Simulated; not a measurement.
LiAg

Input

```
crystal:
  lattice:
    - [3.168, 0.0, 0.0]
    - [0.0, 3.168, 0.0]
    - [0.0, 0.0, 3.168]
  atoms:
    - { symbol: Ag, position: [0.48693, 0.502563, 0.491245] }
    - { symbol: Li, position: [0.018711, 0.00811, 0.021106] }
hamiltonian:
  xc: pbe
  pseudopotentials: { kind: paw }
kpoints:
  mp_grid: { grid: [8, 8, 8] }
scf:
  occupations: { method: fermi_dirac, width: 0.05 }
output:
  forces: true
  stress: true
  eigenvalues: true
  write_density: true
  write_potential: true
  elf: true
  volumetric_format: npy
```

Launched as:

```sh
dft run input.yaml --threads 2 --pin off --max-ram 5120MiB --backend cpu --events-out ev --progress --plain --runs-dir out
```

Below, planes, directions and counts refer to the conventional cell (a = 4.48 Å, b = 4.48 Å, c = 3.17 Å, α = 90.00°, β = 90.00°, γ = 90.00°).

Space group Cm (the run itself found P1); changed on purpose from its base cell (atoms moved at random by about 0.05 A); not relaxed (largest force 0.3 eV/Å).

Computed with Kohn-Sham DFT of a periodic cell, PBE, built-in PAW.

Q: What can the converged valence pseudo-density and electron localisation function tell about the bonding?

A: Li–Ag (2.64 Å): ρ at the midpoint is about 0.2 e/Å³; the ELF is about 0.25 at the midpoint: no localised pair shows between them.
Li–Ag (2.85 Å): the density is about 0.14 e/Å³ at the midpoint; the ELF is about 0.25 at the midpoint; no localised pair shows between them.

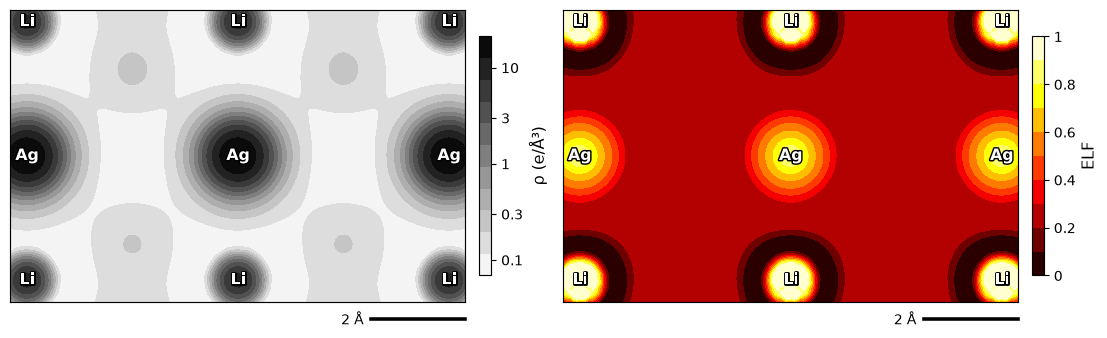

Computed valence pseudo-density and electron localisation function on the (101) plane of the conventional cell, in this order. 

Core electrons are frozen (PAW), and the valence fields are smoothed inside the atomic spheres.

Timing: the PBE single point behind this (2 atoms in its input) took 8 s (wall time) on 2 threads of Arm Neoverse V1, with a peak memory of 0.42 GiB. The host was shared, so the time is rough. The program was a development build.
